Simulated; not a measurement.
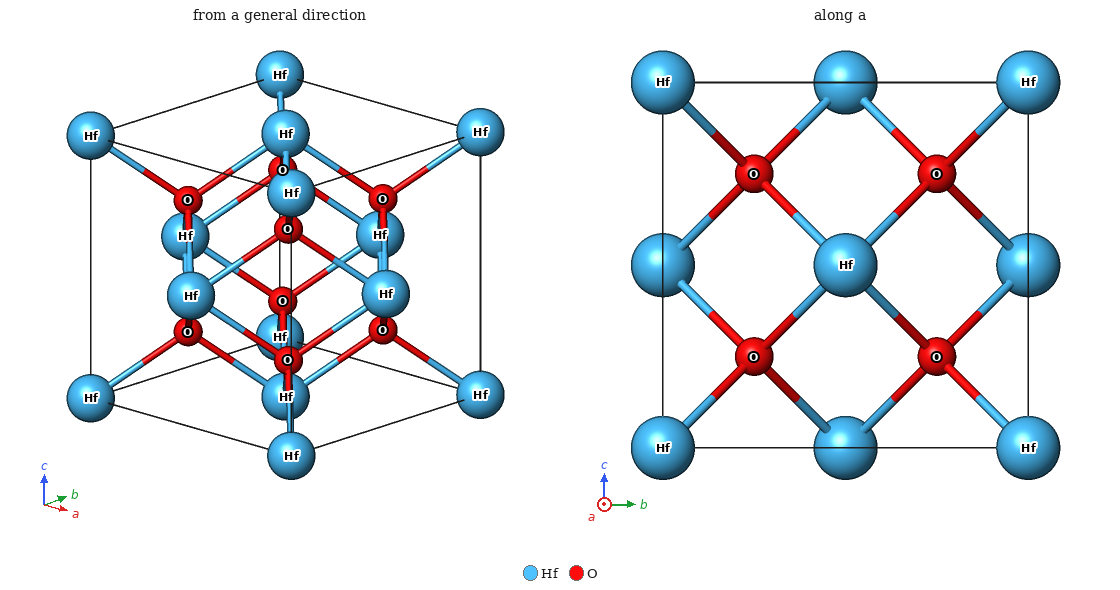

A ball-and-stick rendering, viewed from a general direction and along the a axis. The lines enclose the conventional unit cell; boundary atoms appear with their images.

Lattice: a = 5.008 Å, b = 5.008 Å, c = 5.008 Å, α = 90.00°, β = 90.00°, γ = 90.00°.

A stick is drawn for Hf–O up to 2.73 Å (cut-off distances).

Question: Formula?

Answer: HfO2. The cell holds 4 Hf, 8 O, counting shared atoms by their share.

Question: What are the crystal system and the lattice centring?

Answer: Face-centred cubic.

Question: How far does the bonding extend?

Answer: The bonds build a three-dimensional framework.

The structure comes from a structure as deposited in the Crystallography Open Database. The cell was then strained or its atoms displaced on purpose. The program was used for an electronic-structure calculation on it.

The PBEsol phonon run behind this took 14 s on one thread of AMD EPYC 9R45 (Zen 5), with a peak memory of 0.64 GiB. The host was shared with other jobs. The program was a development build.
